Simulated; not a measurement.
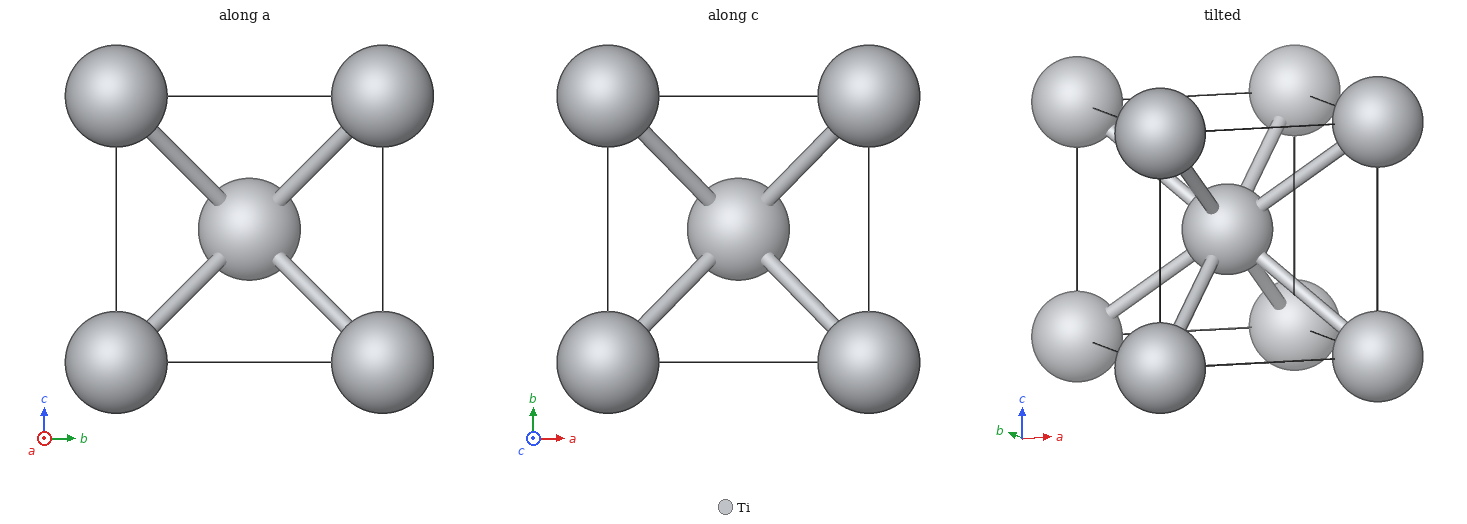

The image is a ball-and-stick drawing of a crystal, viewed along the a axis, along the c axis and slightly off an axis. The drawn cell (a repeat of the simulation cell) is drawn as a box.

Unit-cell dimensions: a = 3.22 Å, b = 3.28 Å, c = 3.28 Å, α = 90.00°, β = 90.00°, γ = 90.00°.

Counted as bonded: Ti–Ti up to 3.16 Å (cut-off distances).

**Give the number of atoms in the outlined cell.**

2 (titanium), counting shared atoms by their share.

**From which higher-symmetry structure does this one deviate slightly?**

Strictly the space group is I4/mmm (No. 139, within 0.01 Å). It is a distorted form of a body-centred cubic structure, space group Im-3m (No. 229) within 0.25 Å: body-centred cubic (W type).

Provenance: a measured structure from the Crystallography Open Database. The cell was then strained or its atoms displaced on purpose. It was run through an electronic-structure code as a DFT input.

Timing: the PBE single point behind this took 3.8 s of wall time on one thread (processor not recorded). The program was a development build.
